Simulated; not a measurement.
System: Sn, space group Fd-3m (No. 227).

Structure:
```xyz
2
Lattice="0.0000 3.2456 3.2456 3.2456 0.0000 3.2456 3.2456 3.2456 0.0000" Properties=species:S:1:pos:R:3 pbc="T T T"
Sn    3.2456    3.2456    3.2456
Sn    4.8684    4.8684    4.8684
```

Input of one of the runs behind the figure:
```
crystal:
  lattice:
    - [0.0, 3.2456, 3.2456]
    - [3.2456, 0.0, 3.2456]
    - [3.2456, 3.2456, 0.0]
  atoms:
    - { symbol: Sn, position: [0.5, 0.5, 0.5] }
    - { symbol: Sn, position: [0.75, 0.75, 0.75] }
kpoints:
  mp_grid: { grid: [9, 9, 9] }
  band_path:
    path:
      - [0.0, 0.0, 0.0]
      - [0.5, 0.0, 0.5]
      - [0.625, 0.25, 0.625]
      - [0.375, 0.375, 0.75]
      - [0.0, 0.0, 0.0]
      - [0.5, 0.5, 0.5]
      - [0.5, 0.25, 0.75]
      - [0.5, 0.0, 0.5]
    npoints: 14
scf:
  occupations: { method: fermi_dirac, width: 0.03 }
hamiltonian:
  xc: pbe
  pseudopotentials: { kind: all_electron, lapw: { basis_error: 0.00025 } }
output:
  forces: true
  stress: true
  eigenvalues: true
  fatbands: true
  populations: true
  dos: { projected: true, de: 0.2, e_range: [-14, 8] }
```

Launched with:
```bash
dft run input.yaml --threads 1 --pin off --max-ram 2048MiB --backend cpu --events-out ev --progress --plain --runs-dir out
```

Method: periodic Kohn-Sham DFT of a crystal at fixed atoms, scaled to the stated factor times the given cell; pressure positive in compression, energy less spherical unpolarised free atoms. Level: PBE.

```csv
setting,value
method,all-electron LAPW
relativity,scalar
k mesh,9×9×9
occupations,Fermi–Dirac
smearing width,0.03 eV
basis error target,0.25 (meV/atom)
nucleus,Gaussian
```

V(given) is 34.19 Å³/atom.

Describe the result: the energy less free atoms and pressure against V/V(given). The V/V(given) takes the values 0.941, 0.970, 1.000, 1.030, 1.060.

The energy less free atoms falls from −3.7361 eV/atom at V/V(given) 0.941 to −3.8215 eV/atom at 1.060. The pressure falls from 6.771 GPa at V/V(given) 0.941 to 0.620 GPa at 1.060.

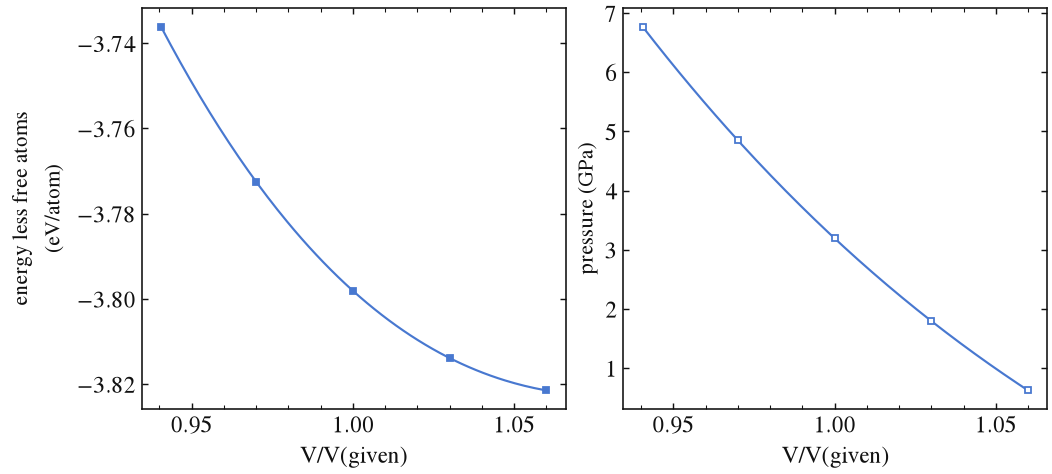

Keep in mind: the volumes run don't bracket the minimum of the energy, so any equilibrium value is extrapolated.

Cost: 5 timed runs behind this (inputs of 2 atoms) took 14 to 47 s of wall time each (median 15 s), on one thread (processor not recorded). The program was a development build.
